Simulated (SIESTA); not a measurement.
**A series of single points on ScCu**

System: ScCu (Pm-3m, 2 atoms in the cell).
Method: Kohn-Sham DFT of a periodic cell, PBE, PseudoDojo 0.4 standard, converted to PSML, no spin polarisation (SIESTA 5.4.2).

The 7 runs differ only in the geometry, by an even scaling of the cell at fixed fractional positions. The structure derives from an entry of the Crystallography Open Database.

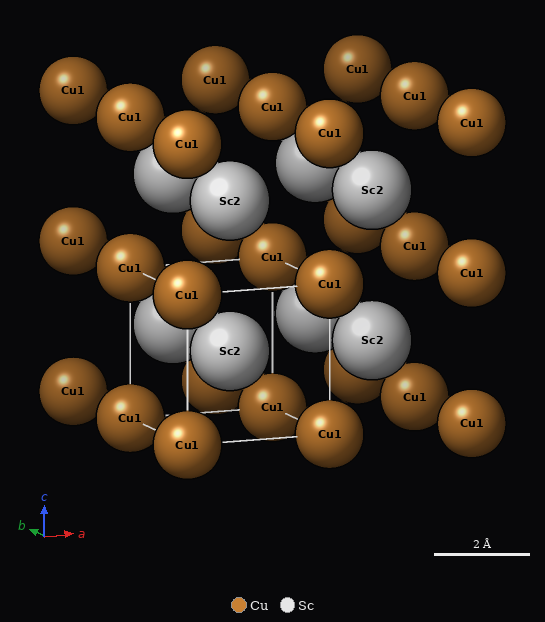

Figure 1. The structure of run 4 (spheres-only view of the cell of the calculation, repeated 2 × 2 × 2, seen slightly off an axis; atoms are numbered from 1 in the order of the input).

**Input file of run 4**
```
SystemName                      ScCu
SystemLabel                     ScCu
NumberOfSpecies                 2
NumberOfAtoms                   2
%block ChemicalSpeciesLabel
  1  29 Cu
  2  21 Sc
%endblock ChemicalSpeciesLabel
%include structure.fdf

%block kgrid.MonkhorstPack
    8   0   0  0.0
    0   8   0  0.0
    0   0   8  0.0
%endblock kgrid.MonkhorstPack
XC.Functional                   GGA
XC.Authors                      PBE
PAO.BasisSize                   DZP
PAO.EnergyShift                 0.002 Ry
Mesh.Cutoff                     800 Ry
OccupationFunction              FD
ElectronicTemperature           0.05 eV
MaxSCFIterations                120
SCF.MustConverge                false
SCF.Mixer.Method                Pulay
SCF.Mixer.Weight                0.25
SCF.Mixer.History               8
SCF.DM.Tolerance                5.0e-05
SCF.H.Tolerance                 1.0e-03 eV
WriteForces                     true
Charge.Mulliken                 end
Charge.Hirshfeld                end
Charge.Voronoi                  end
SaveRho                         true
SaveElectrostaticPotential      true
%block PAO.Basis
  Sc 5
  n=3 0 1
    3.435
  n=4 0 2
    9.500 0.000
  n=3 1 1
    3.937
  n=4 1 1
    9.500
  n=3 2 2
    7.415 0.000
%endblock PAO.Basis
```

**File structure.fdf of run 4**
```
LatticeConstant                 1.0 Ang
%block LatticeVectors
     3.2560000000     0.0000000000     0.0000000000
     0.0000000000     3.2560000000     0.0000000000
     0.0000000000     0.0000000000     3.2560000000
%endblock LatticeVectors
AtomicCoordinatesFormat         Fractional
%block AtomicCoordinatesAndAtomicSpecies
     0.0000000000     0.0000000000     0.0000000000  1  Cu
     0.5000000000     0.5000000000     0.5000000000  2  Sc
%endblock AtomicCoordinatesAndAtomicSpecies
```

Command:
```bash
siesta ScCu.fdf > ScCu.out 2>&1
```

Run 6 has the same physical settings and fractional positions; its lattice vectors (Å) are:
```
   3.298847    0.000000    0.000000
   0.000000    3.298847    0.000000
   0.000000    0.000000    3.298847
```

**Results, with one run withheld**

| run | volume per atom (Å³) | free energy per atom, from the lowest run given (meV) | pressure (GPa) |
| --- | --- | --- | --- |
| 1 | 16.224 | 18.90 | 6.10 |
| 2 | 16.569 | 8.13 | 3.94 |
| 3 | 16.914 | 1.88 | 1.88 |
| 4 | 17.259 | 0.00 | −0.10 |
| 5 | 17.604 | 2.07 | −1.78 |
| 6 | 17.950 | ? | ? |
| 7 | 18.295 | 15.92 | −4.63 |

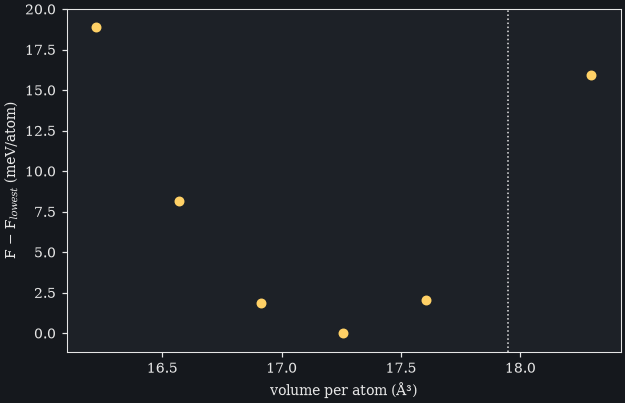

Figure 2. Free energy per atom of the runs given; the dotted line marks run 6.

Fit the runs given and predict run 6.

A cubic polynomial in V^(−2/3) (the Birch–Murnaghan form), fitted to the 6 runs given, misses them by at most 0.08 meV per atom. With x = V^(−2/3) − 0.15053 Å⁻², it reads F = 0.31426 + 709.87 x + 4.8186e+05 x² + 5.2214e+05 x³ (meV per atom). At run 6 it gives 7.43 meV per atom, and the run itself gives 7.47. The slope of the fit gives a pressure −dF/dV of −3.25 GPa there, and the run prints −3.21 GPa. The fit has its minimum at 17.249 Å³ per atom, where V d²F/dV² gives 89.1 GPa: the bulk modulus at this level, since symmetry fixes the shape and the positions.

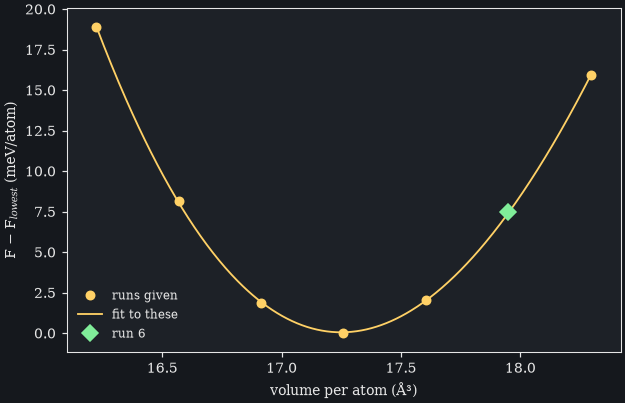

Figure 3. The fit and the withheld run.

**Some lines of the output (run 6)**
```
[...]
outcell: Cell volume (Ang**3)        :     35.8993
stepf: Fermi-Dirac step function
siesta: Etot    =     -6259.611961
siesta: FreeEng =     -6259.677819
        iscf     Eharris(eV)        E_KS(eV)     FreeEng(eV)     dDmax    Ef(eV) dHmax(eV)
siesta: E_KS(eV) =            -6476.3123
siesta: E_KS - E_eggbox =     -6476.3123
siesta: Etot    =     -6476.312345
siesta: FreeEng =     -6476.327996
siesta:         Fermi =      -4.990050
siesta: Cell volume =         35.899345 Ang**3
    Orbital volume contribution        =           2.944929 eV
```

Notes: Points of doubt noted for this run: mulliken charges of long orbitals. With a small basis of atomic orbitals these values can differ much from converged plane-wave results.

Cost: 7 timed runs behind this (PBE single point; inputs of 2 atoms) took 2.2 to 2.6 min of wall time each (median 2.4 min), on one thread of Arm Neoverse V2. The hosts were shared with other jobs.
